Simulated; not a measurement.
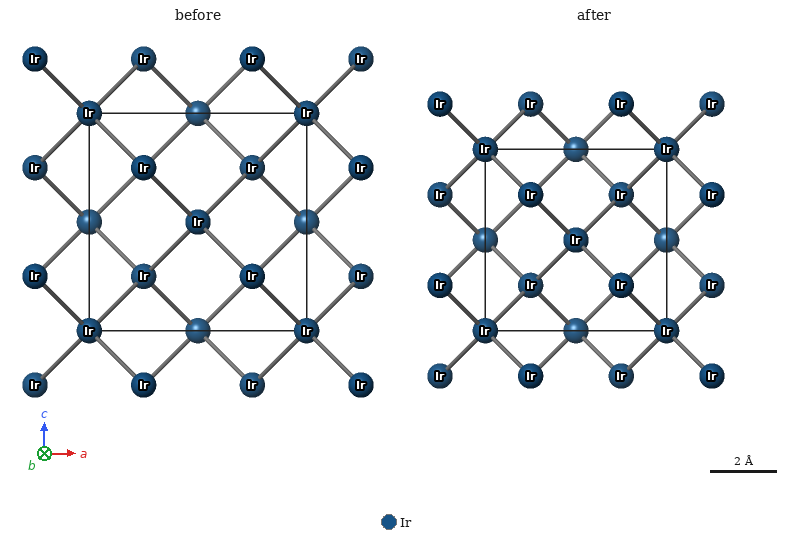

The structure of a crystal of Ir (a generated structure, set up in Fd-3m) (coarse preliminary run) before (left) and after (right) a relaxation, at one scale.

Style: ball-and-stick. Shown: the conventional cell (4 times the calculation's cell), along the b axis. Lengths and directions refer to the drawn axes.

Case: Sn → Ir on all its sites, cell and atoms relaxed.

Computed with an electronic-structure code, DFT PBEsol, scalar-relativistic, plane waves, PAW. (plane-wave cutoff 420 eV; k-point mesh 6 × 6 × 6; occupations gaussian; smearing width 0.1 eV; no spin polarisation; cell and atoms relaxed; force threshold 0.05 eV/Å; at most 60 steps)

Describe what moved and what it gained.

Answer. Over 5 accepted moves (6 points after the start) the energy falls by 2298 meV per atom. All forces vanish by symmetry, so only the cell relaxes. Pressure: −27.10 GPa at the start and 0.00 GPa at the end. The SCF was repeated once at an unchanged geometry on a basis and grid sized afresh for the cell, which shifted the energy by 2.7 meV per atom at most. The atoms keep their places relative to the cell (all moves are under 0.005 Å). The drawn cell changes as follows: a = b = c 6.604 → 5.509 Å (−16.6 %); the volume changes by −41.9 %. Some distances before and after: Ir–Ir 2.860 → 2.386 Å. The space group stays Fd-3m (No. 227). Cost: 10 s on 1 thread of Arm Neoverse V1, with other jobs on the host, peak memory 0.31 GiB.
